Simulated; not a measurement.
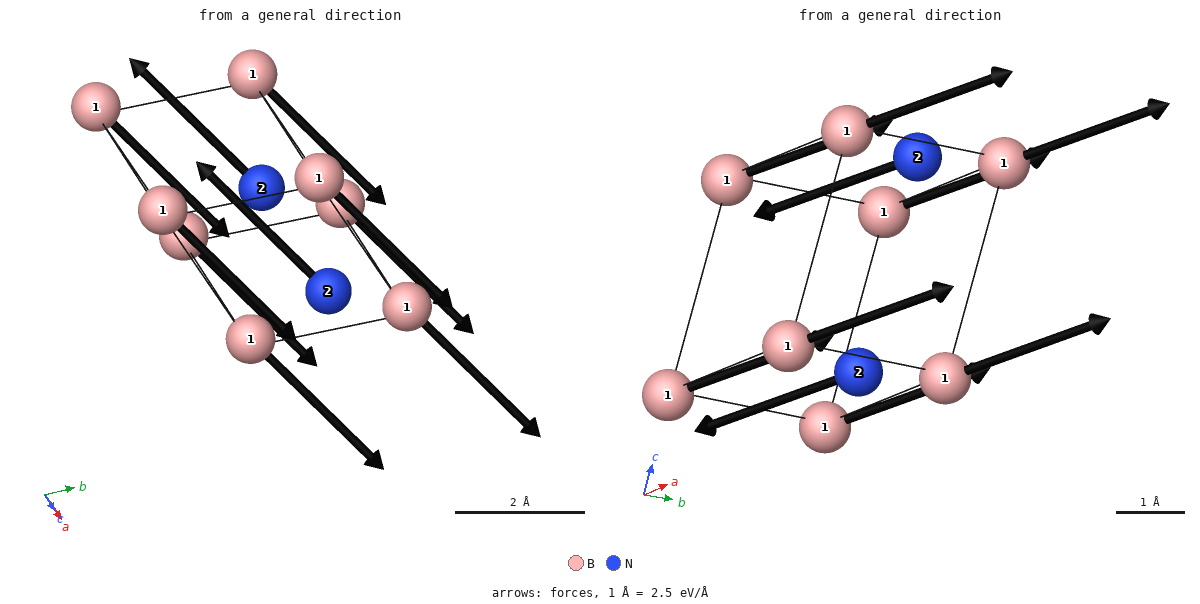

The crystal in a spheres-only representation, seen from two general directions. One cell (the run's own, in a reduced setting) is framed, with atoms on its boundary repeated. The arrows are the computed forces on the atoms.

System: BN. Theory: DFT LDA, scalar-relativistic, plane waves, PAW. Numerical settings: a basis cut at 420 eV, k-points about 0.23 Å⁻¹ apart, Gaussian smearing of 0.02 eV, no spin polarisation.

Do the forces show a relaxed structure?

Answer. No. The atoms still feel forces of up to about 6.4 eV/Å, far above a usual threshold of 0.01 to 0.03 eV/Å.

Which atom has the biggest force on it?

Answer. B1 and N2, about 6.4 eV/Å.

The cell started as a structure listed in the Materials Project. The cell was then strained or its atoms displaced on purpose. It was run through an electronic-structure code as a DFT input.

The LDA single point behind this (2 atoms in its input) took 21 s on one thread (processor not recorded). The program was a development build.
